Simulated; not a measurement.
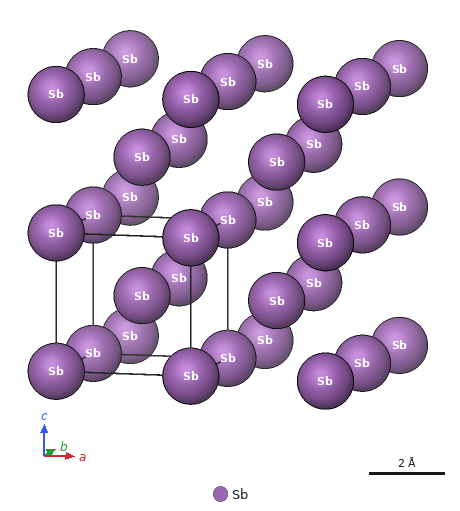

The starting point is a symmetric starting cell of Sb. The picture is a spheres-only view of the conventional cell (2 times the calculation's cell), repeated 2 × 2 × 2 with one cell outlined, seen slightly off an axis. Lengths and directions refer to the drawn axes.

The calculation used DFT PBE, scalar-relativistic, plane waves, PAW. Set-up: plane-wave cutoff 420 eV; k-point mesh 16 × 16 × 16; occupations gaussian; smearing width 0.1 eV; no spin polarisation.

Now this is done to it. All lengths are scaled by +1.2 % (volume +3.8 %), the atoms keeping their fractional coordinates. No relaxation follows. The starting cell wasn't computed here and needn't be at equilibrium, so the pressure needn't be due to the change alone.

Input file:
```yaml
crystal:
  lattice:
    - [-1.8946390803, 1.8946390803, 1.8946390803]
    - [1.8946390803, -1.8946390803, 1.8946390803]
    - [1.8946390803, 1.8946390803, -1.8946390803]
  atoms:
    - { symbol: Sb, position: [0.0, 0.0, 0.0] }
basis:
  ecutwfc: 420
kpoints:
  mp_grid: { grid: [16, 16, 16] }
hamiltonian:
  xc: pbe
scf:
  occupations: { method: gaussian, width: 0.1 }
output:
  forces: true
  stress: true
  eigenvalues: true
```

Launched with:
```bash
dft run input.yaml --threads 1 --pin off --max-ram 1331MiB --backend cpu --events-out ev --progress --plain --runs-dir out
```

### What is the effect?

The pressure is 0.1 GPa (not all of it need come from the change, since the unchanged cell can be under pressure at this level too). All forces vanish by symmetry. Near-neighbour distances before and after: Sb–Sb 3.241 → 3.282 Å. The space group stays Im-3m (No. 229).

The PBE single point behind this took 2.2 s (wall time) on one thread (processor not recorded). The program was a development build.
